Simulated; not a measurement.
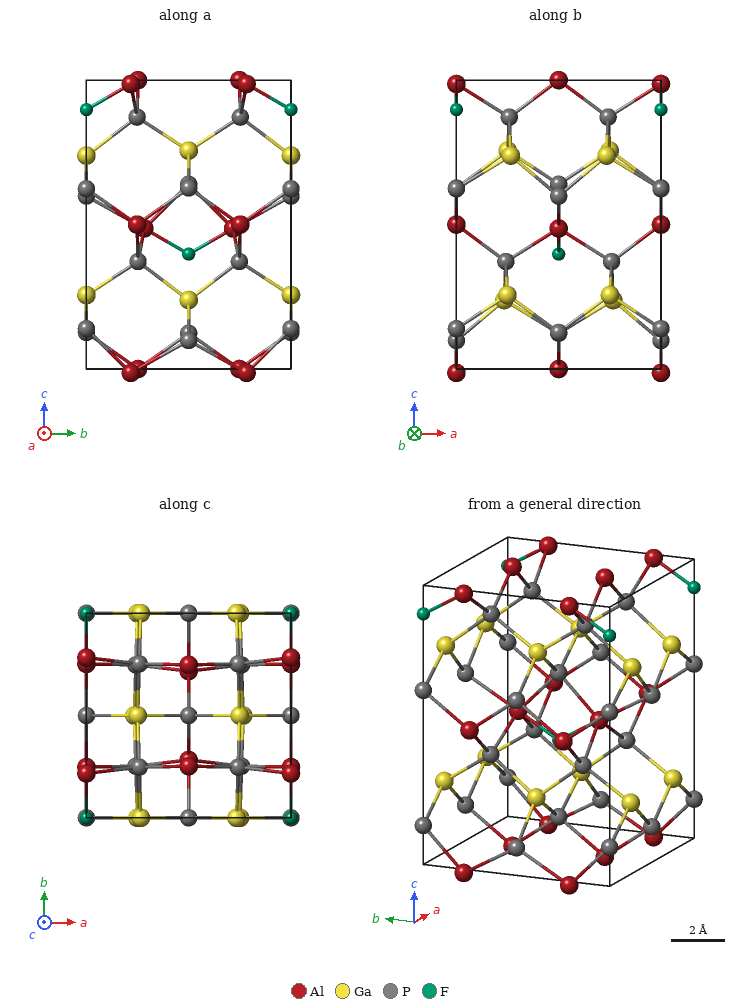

An orthographic ball-and-stick view of the structure, along the a axis, along the b axis, along the c axis and from a general direction. The box is the conventional unit cell; atoms on or close to its faces, edges and corners are drawn wherever they repeat.

A stick is drawn for Al–F up to 2.31 Å, Al–P up to 2.96 Å, Ga–P up to 2.97 Å (cut-off distances).

The composition is Al$_{4}$Ga$_{4}$P$_{8}$F.

> How many neighbours does P have, and of what kind?

Two Al and two Ga in a distorted tetrahedral arrangement (about 2.4 to 2.5 Å to Al, 2.3 to 2.4 Å to Ga).

> How is F coordinated?

Each F has two Al in a bent arrangement at about 2.0 Å.

> What kind of network do the bonds form?

The bonds build a three-dimensional framework.

Starting structure: a structure listed in the Materials Project, repeated into a supercell with a point defect put in. Later steps of the study changed the cell or its atoms. A calculation with the program used it as input.

Time and hardware: the PBE path search behind this (17 atoms in its input) needed 21 min of wall time on 4 threads of Arm Neoverse V1, with a peak memory of 2.2 GiB. The host was shared, so the time is rough. The program was a development build.
